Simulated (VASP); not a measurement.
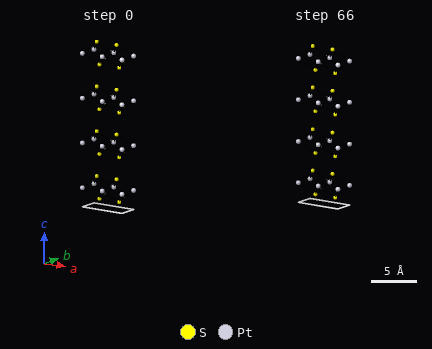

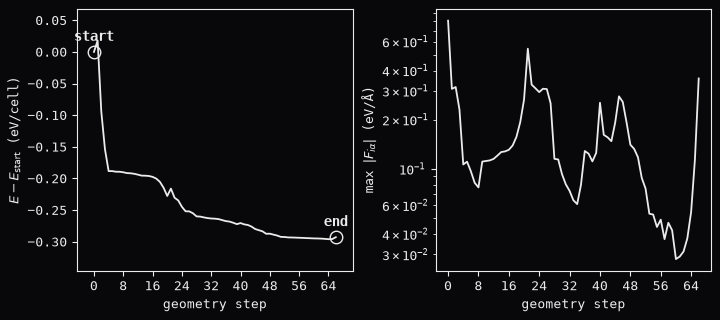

First and last geometry of a relaxation of a slab of composition PtS2, with the history of the run. Style: ball-and-stick. Shown: the 2 × 1 repeat of the cell, outlined in the plane, without the vacuum, slightly off an axis.

The run lets cell and atoms move.

Theory: Kohn-Sham DFT of a periodic cell, LDA, VASP PAW LDA potentials, recommended (VASP).

Input
```
SYSTEM = PtS2
PREC = Accurate ; ENCUT = 600
EDIFF = 1E-6 ; ISMEAR = 0
SIGMA = 0.03 ; LREAL = .False.
LASPH = .True. ; NELM = 80
ALGO = Normal ; ISIF = 3
LWAVE = .False. ; LCHARG = .False.
GGA = CA ; IBRION = 2
NSW = 90 ; EDIFFG = -0.01
LATTICE_CONSTRAINTS = .TRUE. .TRUE. .FALSE. ; KPAR = 4
```

Run as
```bash
cat potpaw_LDA.64/S/POTCAR potpaw_LDA.64/Pt/POTCAR > POTCAR
mpirun -np 4 vasp_std > vasp.out
```

Did the run converge, and what did it change?

The run was cut off at its time limit before the relaxation converged, so the last structure is only a point on the way. The largest moves relative to the structure's centre, 0.62 Å, are those of S atoms. By element the largest moves are S 0.62 Å, Pt 0.57 Å. In the plane the drawn cell goes a 7.086 → 7.084 Å (0.0 %), b 3.543 → 3.542 Å (0.0 %). Among the contacts that change: Pt–S 2.344 → 2.377 Å. After 66 geometry steps the energy has fallen by 0.293 eV per cell of the calculation. The largest force component goes from 0.81 to 0.36 eV/Å. At step 1 the optimiser overshot: the energy rose above the start, and later steps came back.

Cost: the LDA cell relaxation behind this (12 atoms in its input) was stopped at its time limit after 50 min of wall time on 4 MPI ranks of Intel Xeon 6975P-C (Granite Rapids). The host was shared with other jobs, which can slow a run.
